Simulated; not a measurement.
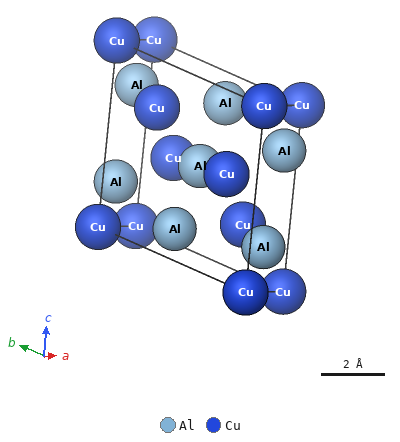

**Figure 1.** The input geometry (spheres-only view of the cell of the calculation, seen at an oblique angle).

## Run report: AlCu, geometry relaxation (part 1 of 2)

- system: AlCu (P-1, 10 atoms in the cell)
- method: DFT r2SCAN, scalar-relativistic, plane waves, PAW, no spin polarisation

The structure derives from a Materials Project entry.

## The program's output
```
Engine: dft, x86_64-unknown-linux-gnu
Pseudopotentials: kind: paw
Pseudopotential: Al, paw, valence charge 3, recommended cutoff 500 eV (meta_gga), Al.paw
Pseudopotential: Cu, paw, valence charge 19, recommended cutoff 500 eV (meta_gga), Cu.paw
Functional definition: r2SCAN
  parameter k0 = 0.174
  parameter k1 = 0.065
  parameter a1 = 4.9479
  exchange = r2scan_x(k0 = k0, k1 = k1, a1 = a1)
  correlation = r2scan_c
Crystal: 10 atoms, lattice volume = 136.379 Å³
Basis set: ecut = 500 eV, 3489 PW (Γ), exchange–correlation on 120×192×192 points (64 copies of the dense FFT grid, shifted against one another)
Bands: 66, of which v1, the nominal top of the filled ones, is band 55 counted from 1 (54 counted from 0)
Symmetry: 2 space group operations
Space group: P-1 (ITA 2), of the structure as read, at distance tolerance 5.1e-5 Å
k-points: 184 of 360
Non-local potential: Al, projectors of the file, l = 0: 2, l = 1: 2, l = 2: 1
Non-local potential: Cu, projectors of the file, l = 0: 3, l = 1: 2, l = 2: 3, l = 3: 1
PAW form: soft (Blöchl's): semilocal exchange-correlation on the pseudo side does not see the compensation charge
PAW frozen core: Al, regenerated for the run's functional (the file was generated under x = pbe(κ = 0.804, μ = 0.2195149727645171), c = pbe(β = 0.06672455060314922))
PAW frozen core: Cu, regenerated for the run's functional (the file was generated under x = pbe(κ = 0.804, μ = 0.2195149727645171), c = pbe(β = 0.06672455060314922))
PAW one-centre angular grid: Al, 302 points (default); XC on 160 Gauss nodes
PAW one-centre angular grid: Cu, 590 points (default); XC on 160 Gauss nodes
Initial density: superposition of atomic densities (neutral atoms: chi_scale 0, normalization atom), corrected by the library's trained network
Initial wavefunctions: pseudopotential atomic-orbital guess
Functional: x = r2scan, c = r2scan; τ floored in thin density (d = 2e-4 eV/Å³)
SCF iter   1: F=—  HF=-35860.708535 eV  |F-HF|=—  |Δ(HF+E_count)|=         —  Δρ=3.06e-2  dr2=8.61e-1  dr2_τ=2.98e-2  ethr=1.77e-3  ⟨swp⟩=6.8  Hψ=48683  notcnv=0  defer=199
preconditioner: auto → Kerker (q_TF=auto, 2.632 Å⁻¹)  [metal: Δε(μ)=0.027 eV  Ē_g=8.251 eV  σ=0.100 eV  W_gap=0.15  n_scr=46 (ndim 8)  ℏωp=26.6 eV  f_vac=0.000  D(μ)=1.69/eV (n_scr^D=6)]
SCF iter   2: F=—  HF=-35860.740177 eV  |F-HF|=—  |Δ(HF+E_count)|=   3.16e-2  Δρ=1.78e-2  dr2=2.05e-1  dr2_τ=5.31e-3  ethr=7.83e-4  ⟨swp⟩=2.0  Hψ=20974  notcnv=0  defer=734
SCF iter   3: F=—  HF=-35860.648975 eV  |F-HF|=—  |Δ(HF+E_count)|=   9.12e-2  Δρ=5.99e-3  dr2=5.50e-2  dr2_τ=1.58e-4  ethr=1.86e-4  ⟨swp⟩=2.2  Hψ=20108  notcnv=0  defer=734
SCF iter   4: F=—  HF=-35860.636126 eV  |F-HF|=—  |Δ(HF+E_count)|=   1.28e-2  Δρ=1.65e-3  dr2=3.69e-3  dr2_τ=2.59e-5  ethr=5.00e-5  ⟨swp⟩=1.0  Hψ=14066  notcnv=0  defer=734
SCF iter   5: F=—  HF=-35860.637819 eV  |F-HF|=—  |Δ(HF+E_count)|=   1.69e-3  Δρ=2.88e-3  dr2=7.59e-3  dr2_τ=4.23e-5  ethr=3.35e-6  ⟨swp⟩=2.0  Hψ=21203  notcnv=0  defer=734
SCF iter   6: F=—  HF=-35860.636606 eV  |F-HF|=—  |Δ(HF+E_count)|=   1.21e-3  Δρ=4.94e-4  dr2=4.46e-4  dr2_τ=2.77e-6  ethr=3.35e-6  ⟨swp⟩=2.0  Hψ=17084  notcnv=0  defer=734
SCF iter   7: F=—  HF=-35860.636510 eV  |F-HF|=—  |Δ(HF+E_count)|=   9.65e-5  Δρ=3.12e-4  dr2=1.03e-4  dr2_τ=3.20e-7  ethr=4.06e-7  ⟨swp⟩=2.3  Hψ=17538  notcnv=0  defer=734
SCF iter   8: F=—  HF=-35860.636547 eV  |F-HF|=—  |Δ(HF+E_count)|=   3.74e-5  Δρ=4.59e-4  dr2=1.84e-4  dr2_τ=8.74e-7  ethr=9.33e-8  ⟨swp⟩=2.0  Hψ=18444  notcnv=0  defer=734
SCF iter   9: F=—  HF=-35860.636511 eV  |F-HF|=—  |Δ(HF+E_count)|=   3.57e-5  Δρ=3.40e-5  dr2=1.92e-6  dr2_τ=1.82e-8  ethr=9.33e-8  ⟨swp⟩=2.0  Hψ=17055  notcnv=0  defer=734
SCF iter  10: F=—  HF=-35860.636573 eV  |F-HF|=—  |Δ(HF+E_count)|=   6.20e-5  Δρ=1.22e-5  dr2=3.76e-7  dr2_τ=8.61e-10  ethr=1.75e-9  ⟨swp⟩=2.0  Hψ=17856  notcnv=0  defer=734
SCF iter  11: F=—  HF=-35860.636573 eV  |F-HF|=—  |Δ(HF+E_count)|=   8.26e-8  Δρ=1.30e-5  dr2=1.86e-7  dr2_τ=1.52e-9  ethr=9.09e-11  ⟨swp⟩=10.0  Hψ=51066  notcnv=0
SCF iter  12: F=—  HF=-35860.636573 eV  |F-HF|=—  |Δ(HF+E_count)|=   7.26e-9  Δρ=1.69e-5  dr2=2.36e-7  dr2_τ=1.50e-9  ethr=9.09e-11  ⟨swp⟩=4.4  Hψ=40198  notcnv=0
SCF iter  13: F=-35860.636573 eV  HF=-35860.636573 eV  |F-HF|=2.70e-8  |Δ(HF+E_count)|=   4.01e-8  Δρ=5.55e-6  dr2=2.70e-8  dr2_τ=3.05e-10  ethr=9.09e-11  ⟨swp⟩=2.9  Hψ=41680  notcnv=0
SCF 1 converged in 13 iterations: F = -35860.636573 eV  dr2 = 2.70e-8
  greatest PAW one-centre occupation: 1.000 electrons in one spin orbital (limit 2), on the Cu atom at site 9 (counted from 0), in its partial waves of l = 0
relax step   1: F+E_penalty+E_count = -35860.63657336 eV  Δ(F+E_penalty+E_count) = +0.000e0 eV  max|allowed force component| = 4.107e-2 eV/Å  Δτ_max = 0.0000 Å  P = +0.437 GPa  Ω = 136.379 Å³  (13 SCF iters, dr2 threshold 1.00e-7 eV, accepted)
Crystal: 10 atoms, lattice volume = 136.667 Å³
Basis set: ecut = 500 eV, 3507 PW (Γ), exchange–correlation on 120×192×192 points (64 copies of the dense FFT grid, shifted against one another)
Initial density: handed on by an earlier stage of this run
Initial wavefunctions: those handed on with the density
iter 1 solved again at ethr=8.09e-7 eV; its pass at ethr=3.10e-3 eV (dr2=8.90e-4 eV) is discarded
SCF iter   1: F=—  HF=-35860.636385 eV  |F-HF|=—  |Δ(HF+E_count)|=         —  Δρ=9.77e-4  dr2=8.53e-4  dr2_τ=2.08e-3  ethr=8.09e-7  ⟨swp⟩=2.3  Hψ=50053  notcnv=0
preconditioner: auto → Kerker (q_TF=auto, 2.631 Å⁻¹)  [metal: Δε(μ)=0.028 eV  Ē_g=8.035 eV  σ=0.100 eV  W_gap=0.15  n_scr=46 (ndim 8)  ℏωp=26.6 eV  f_vac=0.000  D(μ)=1.73/eV (n_scr^D=6)]
SCF iter   2: F=—  HF=-35860.638248 eV  |F-HF|=—  |Δ(HF+E_count)|=   1.86e-3  Δρ=6.90e-4  dr2=3.08e-4  dr2_τ=6.65e-6  ethr=7.76e-7  ⟨swp⟩=2.0  Hψ=22277  notcnv=0
SCF iter   3: F=—  HF=-35860.638149 eV  |F-HF|=—  |Δ(HF+E_count)|=   9.88e-5  Δρ=2.18e-4  dr2=6.32e-5  dr2_τ=5.35e-7  ethr=2.80e-7  ⟨swp⟩=2.0  Hψ=17793  notcnv=0
SCF iter   4: F=—  HF=-35860.638143 eV  |F-HF|=—  |Δ(HF+E_count)|=   5.99e-6  Δρ=9.29e-5  dr2=7.58e-6  dr2_τ=2.96e-7  ethr=5.75e-8  ⟨swp⟩=2.4  Hψ=19786  notcnv=0
SCF iter   5: F=—  HF=-35860.638147 eV  |F-HF|=—  |Δ(HF+E_count)|=   3.59e-6  Δρ=1.06e-4  dr2=1.02e-5  dr2_τ=5.06e-8  ethr=6.89e-9  ⟨swp⟩=2.0  Hψ=22268  notcnv=0
SCF iter   6: F=—  HF=-35860.638146 eV  |F-HF|=—  |Δ(HF+E_count)|=   1.06e-6  Δρ=5.37e-5  dr2=2.63e-6  dr2_τ=2.07e-8  ethr=6.89e-9  ⟨swp⟩=2.0  Hψ=17802  notcnv=0
SCF iter   7: F=-35860.638146 eV  HF=-35860.638146 eV  |F-HF|=5.00e-8  |Δ(HF+E_count)|=   2.82e-7  Δρ=1.04e-5  dr2=1.80e-7  dr2_τ=1.24e-9  ethr=9.09e-10  ⟨swp⟩=5.7  Hψ=47772  notcnv=0
SCF 2 converged in 7 iterations: F = -35860.638146 eV  dr2 = 1.80e-7
relax step   2: F+E_penalty+E_count = -35860.63814564 eV  Δ(F+E_penalty+E_count) = -1.572e-3 eV  max|allowed force component| = 2.738e-2 eV/Å  Δτ_max = 0.0033 Å  P = +0.154 GPa  Ω = 136.667 Å³  energy of the carried Pulay correction = -6.990e-5 eV  (7 SCF iters, dr2 threshold 1.00e-6 eV, accepted)
Crystal: 10 atoms, lattice volume = 136.843 Å³
Basis set: ecut = 500 eV, 3527 PW (Γ), exchange–correlation on 120×192×192 points (64 copies of the dense FFT grid, shifted against one another)
iter 1 solved again at ethr=3.97e-7 eV; its pass at ethr=3.10e-3 eV (dr2=4.36e-4 eV) is discarded
SCF iter   1: F=—  HF=-35860.636046 eV  |F-HF|=—  |Δ(HF+E_count)|=         —  Δρ=7.36e-4  dr2=4.22e-4  dr2_τ=3.01e-3  ethr=3.97e-7  ⟨swp⟩=2.4  Hψ=48604  notcnv=0
preconditioner: auto → Kerker (q_TF=auto, 2.631 Å⁻¹)  [metal: Δε(μ)=0.020 eV  Ē_g=8.024 eV  σ=0.100 eV  W_gap=0.11  n_scr=46 (ndim 8)  ℏωp=26.6 eV  f_vac=0.000  D(μ)=1.72/eV (n_scr^D=6)]
SCF iter   2: F=—  HF=-35860.638525 eV  |F-HF|=—  |Δ(HF+E_count)|=   2.48e-3  Δρ=4.86e-4  dr2=1.72e-4  dr2_τ=4.19e-6  ethr=3.83e-7  ⟨swp⟩=2.0  Hψ=22279  notcnv=0
SCF iter   3: F=—  HF=-35860.638514 eV  |F-HF|=—  |Δ(HF+E_count)|=   1.17e-5  Δρ=2.37e-4  dr2=6.41e-5  dr2_τ=5.47e-7  ethr=1.56e-7  ⟨swp⟩=2.0  Hψ=17677  notcnv=0
SCF iter   4: F=—  HF=-35860.638508 eV  |F-HF|=—  |Δ(HF+E_count)|=   5.34e-6  Δρ=1.06e-4  dr2=9.61e-6  dr2_τ=4.42e-7  ethr=5.82e-8  ⟨swp⟩=2.0  Hψ=20867  notcnv=0
SCF iter   5: F=—  HF=-35860.638510 eV  |F-HF|=—  |Δ(HF+E_count)|=   1.40e-6  Δρ=8.87e-5  dr2=7.07e-6  dr2_τ=4.08e-8  ethr=8.74e-9  ⟨swp⟩=2.0  Hψ=22264  notcnv=0
SCF iter   6: F=—  HF=-35860.638509 eV  |F-HF|=—  |Δ(HF+E_count)|=   1.01e-6  Δρ=3.34e-5  dr2=1.39e-6  dr2_τ=7.40e-9  ethr=6.42e-9  ⟨swp⟩=2.0  Hψ=17438  notcnv=0
SCF iter   7: F=-35860.638508 eV  HF=-35860.638508 eV  |F-HF|=5.54e-8  |Δ(HF+E_count)|=   1.45e-7  Δρ=8.05e-6  dr2=1.51e-7  dr2_τ=7.36e-10  ethr=1.83e-10  ⟨swp⟩=2.6  Hψ=46880  notcnv=0
SCF 3 converged in 7 iterations: F = -35860.638508 eV  dr2 = 1.51e-7
relax step   3: F+E_penalty+E_count = -35860.63850842 eV  Δ(F+E_penalty+E_count) = -3.628e-4 eV  max|allowed force component| = 6.348e-3 eV/Å  Δτ_max = 0.0045 Å  P = -0.013 GPa  Ω = 136.843 Å³  energy of the carried Pulay correction = -1.128e-4 eV  (7 SCF iters, dr2 threshold 2.02e-7 eV, accepted)
Initial wavefunctions: pseudopotential atomic-orbital guess (no wavefunctions were taken with the density)
iter 1 solved again at ethr=2.32e-7 eV; its pass at ethr=3.10e-3 eV (dr2=2.55e-4 eV) is discarded
SCF iter   1: F=—  HF=-35860.638492 eV  |F-HF|=—  |Δ(HF+E_count)|=         —  Δρ=8.21e-5  dr2=3.20e-7  dr2_τ=3.06e-8  ethr=2.32e-7  ⟨swp⟩=3.0  Hψ=79915  notcnv=0
preconditioner: auto → Kerker (q_TF=auto, 2.631 Å⁻¹)  [metal: Δε(μ)=0.019 eV  Ē_g=8.020 eV  σ=0.100 eV  W_gap=0.11  n_scr=46 (ndim 8)  ℏωp=26.6 eV  f_vac=0.000  D(μ)=1.72/eV (n_scr^D=6)]
SCF iter   2: F=—  HF=-35860.638607 eV  |F-HF|=—  |Δ(HF+E_count)|=   1.15e-4  Δρ=4.29e-5  dr2=1.88e-7  dr2_τ=3.48e-7  ethr=2.91e-10  ⟨swp⟩=2.0  Hψ=18622  notcnv=0
SCF iter   3: F=—  HF=-35860.638625 eV  |F-HF|=—  |Δ(HF+E_count)|=   1.83e-5  Δρ=1.55e-5  dr2=1.06e-7  dr2_τ=3.00e-8  ethr=1.71e-10  ⟨swp⟩=2.0  Hψ=18593  notcnv=0
SCF iter   4: F=—  HF=-35860.638626 eV  |F-HF|=—  |Δ(HF+E_count)|=   1.49e-6  Δρ=5.06e-6  dr2=1.37e-8  dr2_τ=3.05e-9  ethr=9.65e-11  ⟨swp⟩=2.0  Hψ=18564  notcnv=0
SCF iter   5: F=—  HF=-35860.638627 eV  |F-HF|=—  |Δ(HF+E_count)|=   1.37e-7  Δρ=3.10e-6  dr2=7.77e-9  dr2_τ=6.27e-10  ethr=1.25e-11  ⟨swp⟩=2.0  Hψ=17912  notcnv=0
SCF iter   6: F=—  HF=-35860.638627 eV  |F-HF|=—  |Δ(HF+E_count)|=   2.56e-8  Δρ=1.35e-6  dr2=1.96e-9  dr2_τ=1.38e-10  ethr=7.07e-12  ⟨swp⟩=2.0  Hψ=17210  notcnv=0
SCF iter   7: F=—  HF=-35860.638627 eV  |F-HF|=—  |Δ(HF+E_count)|=   6.68e-9  Δρ=4.53e-7  dr2=3.09e-10  dr2_τ=1.18e-11  ethr=1.78e-12  ⟨swp⟩=2.4  Hψ=18317  notcnv=0
SCF iter   8: F=-35860.638627 eV  HF=-35860.638627 eV  |F-HF|=1.46e-11  |Δ(HF+E_count)|=  6.26e-10  Δρ=1.91e-7  dr2=4.49e-11  dr2_τ=4.89e-13  ethr=1.00e-12  ⟨swp⟩=4.4  Hψ=40935  notcnv=0
SCF 4 converged in 8 iterations: F = -35860.638627 eV  dr2 = 4.49e-11
relax step   4: F+E_penalty+E_count = -35860.63862663 eV  Δ(F+E_penalty+E_count) = -1.182e-4 eV  max|allowed force component| = 6.366e-3 eV/Å  Δτ_max = 0.0000 Å  P = -0.012 GPa  Ω = 136.843 Å³  stress off target by 2.48e-2 GPa  SCF on the basis re-selected at this cell (its energy is not comparable with the rows above)  (8 SCF iters)
```

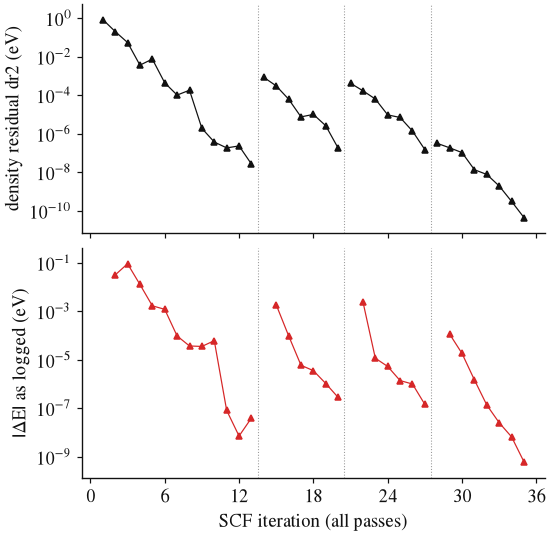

**Figure 2.** Convergence of the self-consistent field: density residual dr2 and size of the energy change against the SCF iteration. The dotted lines part the SCF passes of the relaxation: geometry steps, rejected trials and re-solves on a re-selected basis. The passes take 13, 7, 7 and 8 iterations.

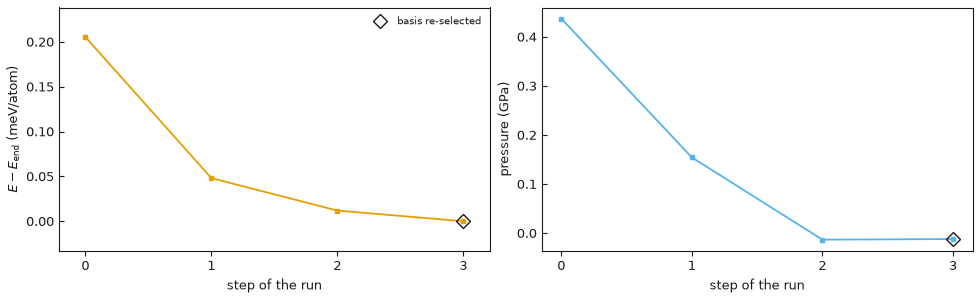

**Figure 3.** Progress of the relaxation, step by step (the first geometry is step 0 here and step 1 in the log). The energy falls by 0.2 meV per atom in 2 geometry steps. The largest force component goes from 0.041 to 0.0064 eV/Å. The pressure goes from 0.44 to −0.01 GPa. The largest moves relative to the cell, 0.008 Å, are those of Cu7 and Cu8. Largest moves by element: Cu 0.008 Å, Al 0.006 Å. The volume changes by +0.3 %, with a 4.056 → 4.065 Å (+0.2 %), b 6.315 → 6.321 Å (+0.1 %), c 6.325 → 6.337 Å (+0.2 %), β 71.4° → 71.2°, γ 71.4° → 71.2°. Distances before and after: Al4–Cu8 2.514 → 2.524 Å, Al4–Cu6 2.489 → 2.498 Å, Cu7–Cu10 2.605 → 2.613 Å, Al1–Cu10 2.548 → 2.555 Å. The space group stays P-1 (No. 2). A last SCF at the same geometry on a re-selected plane-wave basis shifts the energy by next to nothing (0.0 meV per atom). (Atoms are counted from 1 in the order of the input.)

```
basis re-selected at this cell: Δ(F+E_penalty+E_count) = -1.182e-4 eV, ΔP = +0.001 GPa vs the last step (what re-selecting the basis moved, of the pressure what is left beyond the Pulay correction that the steps carried, after the strain that the cell walked since its last selection, with what the two solves' SCF thresholds leave and, on support functions, any second-order correction that the steps lacked; it is no measure of the basis error at this ecutwfc). This SCF's stress stands 2.48e-2 GPa from its target on what of the cell is left free (relax.cell.stress_tol is 5.00e-2 GPa) and its largest allowed force component is 6.37e-3 eV/Å (relax.f_tol is 1.00e-2 eV/Å): within both
SCF converged after 8 iterations
Free energy (F): -35860.638627 eV
Harris-Foulkes:  -35860.638627 eV  (|F-HF|=1.46e-11)
Internal energy: -35860.630026 eV  (E = F + TS)
E sigma→0 (E₀):  -35860.634326 eV
Entropy (-TS):   -0.008601 eV (-0.860 meV/atom)
Fermi energy:    12.302633 eV
```

Cost: a run of the r2SCAN cell relaxation behind this (10 atoms in its input) took 4.1 min (wall time) on 4 threads of Intel Xeon Platinum 8488C (Sapphire Rapids), with a peak memory of 1.9 GiB. Launch command: `dft run input.yaml --threads 4 --pin off --max-ram 9216MiB --backend cpu --events-out ev --progress --plain --runs-dir out`. The host was shared with other jobs. The program was a development build.
